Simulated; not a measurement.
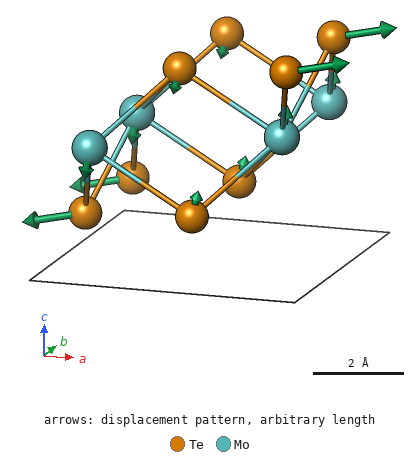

The lowest optical mode of crystalline Te2Mo, space group P2₁/m (No. 11), at the zone centre. The green arrows give the relative displacements of the atoms. The picture is a ball-and-stick view of the 1 × 2 repeat of the cell, outlined in the plane, without the vacuum, seen slightly off an axis.

These are results of DFT LDA, scalar-relativistic, plane waves, PAW, not measurements.

The input:
```yaml
crystal:
  lattice:
    - [6.2761359568, 0.0, 0.0051805396]
    - [0.0, 3.3507297091, 0.0]
    - [-0.0549143547, 0.0, 35.8237407842]
  atoms:
    - { symbol: Te, position: [0.0765590714, 0.75, 0.4429000197] }
    - { symbol: Te, position: [0.9234409286, 0.25, 0.5570999803] }
    - { symbol: Te, position: [0.5678968383, 0.25, 0.4587729709] }
    - { symbol: Te, position: [0.4321031617, 0.75, 0.5412270291] }
    - { symbol: Mo, position: [0.8175848979, 0.75, 0.5023496556] }
    - { symbol: Mo, position: [0.1824151021, 0.25, 0.4976503444] }
basis:
  ecutwfc: 420
kpoints:
  mp_grid: { grid: [6, 10, 1] }
hamiltonian:
  xc: lda
scf:
  occupations: { method: fermi_dirac, width: 0.15 }
output:
  eigenvalues: true
phonons:
  method: dfpt
  eigenvectors: true
```

Run as
```bash
dft run input.yaml --threads 2 --pin off --max-ram 6144MiB --backend cpu --events-out ev --progress --plain --runs-dir out
```

The frequencies depend somewhat on the k-mesh and the smearing.

**Is the structure stable against all modes at this point?**

Yes: this softest mode has a real frequency, and so have all others here. That speaks for this wave vector alone: the rest of the zone isn't judged here. This is the A_g mode at 82 cm⁻¹, the lowest optical level, Raman-active by symmetry. Atoms of one kind move against one another, with no net shift of any sublattice; it mainly bends the Mo–Te bonds; the kinetic energy is shared as Te 92 %, Mo 8 %.

Limits of the set-up: without a dispersion correction the spacing of layers or molecules that only dispersion holds together is unreliable.

Timing: the LDA phonon run behind this took 6.3 min of wall time on 2 threads of virtual AMD Turin (Zen 5), with a peak memory of 3.8 GiB. The host was shared, and the program was a development build.
